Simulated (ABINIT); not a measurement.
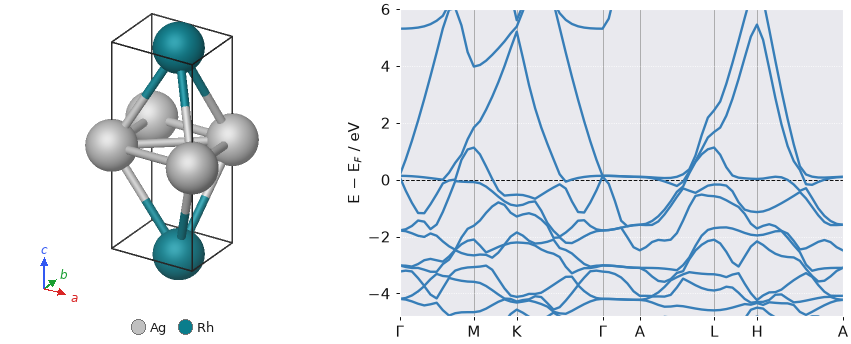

Band structure, beside the structure. Energies are counted from the Fermi level. The path runs straight from each named point to the next.

System: RhAg, space group P-6m2 (No. 187), 2 atoms in the cell.

```cif
data_structure
_symmetry_space_group_name_H-M 'P 1'
_symmetry_Int_Tables_number 1
_cell_length_a 2.7776
_cell_length_b 2.7776
_cell_length_c 4.8086
_cell_angle_alpha 90.000
_cell_angle_beta 90.000
_cell_angle_gamma 120.000
_cell_volume 32.13
loop_
_atom_site_label
_atom_site_type_symbol
_atom_site_fract_x
_atom_site_fract_y
_atom_site_fract_z
_atom_site_occupancy
Ag1 Ag 0.00000 0.00000 0.50000 1
Rh1 Rh 0.66667 0.33333 0.00000 1
```

ABINIT 10.8.3 (patched build); PBEsol, PseudoDojo NC SR PBEsol v0.4.1 standard, no spin polarisation, no spin-orbit coupling, 11×11×6 k mesh, 1197 eV cutoff, Fermi-Dirac smearing of 0.05 eV.

Is there a gap at the Fermi level?

A metal: bands cross the Fermi level along this path.

Which levels at Γ lie nearest to the Fermi level?

At Γ the nearest levels lie 1.78 eV below and 0.12 eV above the Fermi level.

The cell is at −11 GPa in this functional. The cell comes from a database of computed structures, and whether it is the stable form of this composition wasn't checked. Bands are joined in order of energy, so crossings between the computed points show as kinks or gaps.

Run time: the PBEsol band structure behind this (2 atoms in its input) took 4.3 min of wall time on one thread of AMD EPYC 7R43 (Zen 3). Command: `abinit run.abi > log 2>&1`. The host was shared with other jobs, which can slow a run.
